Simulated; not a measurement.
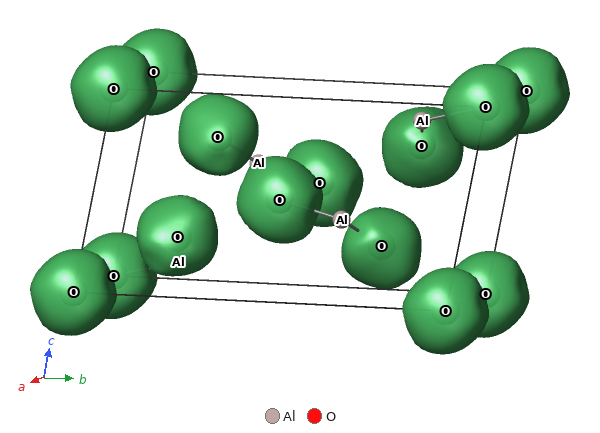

The picture shows: Al₂O₃. Isosurface of the electron localisation function at 0.65 (green), seen slightly off an axis. Core shells and regions of very low density are left out. Sticks mark near contacts.

Space group P2₁/c; a cell that goes back to a database of computed crystals (as listed there, or changed since), not necessarily the ambient phase.

Method: DFT LDA, scalar-relativistic, plane waves, PAW.

Core electrons are frozen (PAW), and the valence fields are smoothed inside the atomic spheres.

Input file:

```
crystal:
  lattice:
    - [4.5925858775, 0.0, 0.0]
    - [0.0, 9.5731209242, 0.0]
    - [0.0, 0.0, 2.9745878627]
  atoms:
    - { symbol: Al, position: [0.4138788218, 0.3309999354, 0.4697437076] }
    - { symbol: Al, position: [0.5861211782, 0.6690000646, 0.5302562924] }
    - { symbol: Al, position: [0.9138788218, 0.1690000646, -0.0302562924] }
    - { symbol: Al, position: [0.0861211782, 0.8309999354, 0.0302562924] }
    - { symbol: O, position: [0.7315553874, 0.2226862106, 0.4702169696] }
    - { symbol: O, position: [0.0, 0.0, 0.0] }
    - { symbol: O, position: [0.7684446126, 0.7226862106, 0.0297830304] }
    - { symbol: O, position: [0.2315553874, 0.2773137894, -0.0297830304] }
    - { symbol: O, position: [0.2684446126, 0.7773137894, 0.5297830304] }
    - { symbol: O, position: [0.5, 0.5, 0.5] }
basis:
  ecutwfc: 420
kpoints:
  mp_grid: { grid: [6, 4, 8] }
hamiltonian:
  xc: lda
scf:
  occupations: { method: gaussian, width: 0.05 }
output:
  forces: true
  stress: true
  eigenvalues: true
  write_density: true
  write_potential: true
  elf: true
  volumetric_format: npy
```

Command:

```sh
dft run input.yaml --threads 2 --pin off --max-ram 5120MiB --backend cpu --events-out ev --progress --plain --runs-dir out
```

Below, planes, directions and counts refer to the conventional cell (a = 2.97 Å, b = 9.57 Å, c = 5.47 Å, α = 90.00°, β = 122.93°, γ = 90.00°).

Q: Where are the electrons localised?

A: At this value the surface marks out six regions on O in which the atom's valence shell and bonds are merged, counted in one cell of 10 atoms. Any copies at cell faces, edges or corners count once. Profiles from the grid: Al–O (1.67 Å): the ELF peaks at about 0.85 in the valence shell of O, 0.7 Å from its nucleus, and is about 0.80 at the midpoint. Al–O (1.78 Å): the ELF peaks at about 0.85 in the valence shell of O, 0.7 Å from its nucleus, and is about 0.85 at the midpoint.

A run of the LDA single point behind this (10 atoms in its input) took 12 s of wall time on 2 threads of Intel Xeon Platinum 8488C (Sapphire Rapids), with a peak memory of 0.58 GiB. The host was shared with other jobs. The program was a development build.
